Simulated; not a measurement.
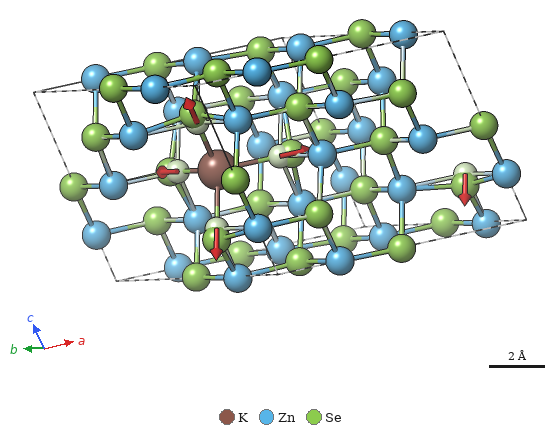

This is a relaxation of a defect cell of composition KZn15Se16. The starting structure is drawn faded, the final one solid; red arrows show the displacements, 3 times their true length.

Style: ball-and-stick. Shown: the cell of the calculation (origin shifted), from a free direction.

The calculation used DFT PBEsol, scalar-relativistic, plane waves, PAW.

Input
```yaml
crystal:
  lattice:
    - [5.6332473512, -5.6332473512, 5.6332473512]
    - [-5.6332473512, 5.6332473512, 5.6332473512]
    - [-5.6332473512, -5.6332473512, -5.6332473512]
  atoms:
    - { symbol: K, position: [0.25, 0.75, 0.0], spin: 0.2 }
    - { symbol: Zn, position: [0.5, 0.75, 0.75] }
    - { symbol: Zn, position: [0.75, 0.75, 0.5] }
    - { symbol: Zn, position: [0.0, 0.0, 1.0] }
    - { symbol: Zn, position: [0.25, 0.0, 0.75] }
    - { symbol: Zn, position: [0.0, 0.75, 0.25] }
    - { symbol: Zn, position: [0.75, 0.25, 0.0] }
    - { symbol: Zn, position: [0.5, 0.0, 0.5] }
    - { symbol: Zn, position: [0.75, 0.0, 0.25] }
    - { symbol: Zn, position: [0.0, 0.25, 0.75] }
    - { symbol: Zn, position: [0.5, 0.5, 0.0] }
    - { symbol: Zn, position: [0.25, 0.25, 0.5] }
    - { symbol: Zn, position: [0.75, 0.5, 0.75] }
    - { symbol: Zn, position: [0.5, 0.25, 0.25] }
    - { symbol: Zn, position: [0.0, 0.5, 0.5] }
    - { symbol: Zn, position: [0.25, 0.5, 0.25] }
    - { symbol: Se, position: [0.25, 0.0, 0.0], spin: 0.2 }
    - { symbol: Se, position: [0.5, 0.0, 0.75] }
    - { symbol: Se, position: [0.75, 0.0, 0.5] }
    - { symbol: Se, position: [0.0, 0.25, 0.0] }
    - { symbol: Se, position: [0.25, 0.25, 0.75] }
    - { symbol: Se, position: [0.0, 0.0, 0.25] }
    - { symbol: Se, position: [0.75, 0.5, 0.0] }
    - { symbol: Se, position: [0.5, 0.25, 0.5] }
    - { symbol: Se, position: [0.75, 0.25, 0.25] }
    - { symbol: Se, position: [0.0, 0.5, 0.75], spin: 0.2 }
    - { symbol: Se, position: [0.5, 0.75, 0.0], spin: 0.2 }
    - { symbol: Se, position: [0.25, 0.5, 0.5] }
    - { symbol: Se, position: [0.75, 0.75, 0.75] }
    - { symbol: Se, position: [0.5, 0.5, 0.25] }
    - { symbol: Se, position: [0.0, 0.75, 0.5] }
    - { symbol: Se, position: [0.25, 0.75, 0.25], spin: 0.2 }
  host:
    lattice:
      - [0.0, 2.8166236756, 2.8166236756]
      - [2.8166236756, 0.0, 2.8166236756]
      - [2.8166236756, 2.8166236756, 0.0]
    atoms:
      - { symbol: Zn, position: [0.0, 0.0, 0.0] }
      - { symbol: Se, position: [0.75, 0.75, 0.75] }
basis:
  ecutwfc: 420
  xc_grid: 2
kpoints:
  mp_grid: { grid: [2, 2, 2], shift: [0.5, 0.5, 0.5] }
hamiltonian:
  xc: pbesol
scf:
  occupations: { method: gaussian, width: 0.02 }
  lower_state_search: "off"
output:
  forces: true
  stress: false
  eigenvalues: true
  populations: true
  charged_corrections:
    defect_position: [0.25, 0.75, 0.0]
    epsilon: [[10.3105, 0.0, 0.0], [0.0, 10.3105, 0.0], [0.0, 0.0, 10.3105]]
  write_density: true
  write_potential: true
  elf: true
  volumetric_format: npy
magnetization:
  spin_polarized: true
relax:
  adjacent_minimum: "off"
  f_tol: 0.03
  max_steps: 40
```

Launched with:
```bash
dft run input.yaml --threads 8 --pin off --max-ram 16384MiB --backend cpu --events-out ev --progress --plain --runs-dir out
```

**Atoms of which element are displaced furthest, and by how much?**

Selenium: up to 0.45 Å, against 0.07 Å for zinc.

**Describe the change and its energy.**

The largest moves, 0.45 Å, are those of Se17, Se26, Se27 and Se32. Se27 goes along +a. Largest moves by element: Se 0.45 Å, Zn 0.07 Å. K stays in place. The cell stays as it was. Near-neighbour distances that change, for instance: K1–Se17 2.439 → 2.886 Å, Zn10–Se26 2.439 → 2.381 Å, Zn12–Se21 2.439 → 2.407 Å, Zn10–Se19 2.439 → 2.428 Å. Among the angles between lasting bonds that change: Se23–Zn11–Se27 109.5° → 99.8°, K1–Se27–Zn2 109.5° → 100.4°, Zn2–Se27–Zn9 109.5° → 116.8°. The energy falls by 2.943 eV per cell of the calculation in 3 accepted moves (4 points after the start). Largest force component: 2.3 eV/Å at the start, 0.028 eV/Å at the end. 1 step only repeated the SCF at the same geometry.

Cost: the PBEsol relaxation behind this (32 atoms in its input) needed 2.1 min of wall time on 8 threads of Arm Neoverse V1, with a peak memory of 3.8 GiB. The machine was shared, and the program was a development build.
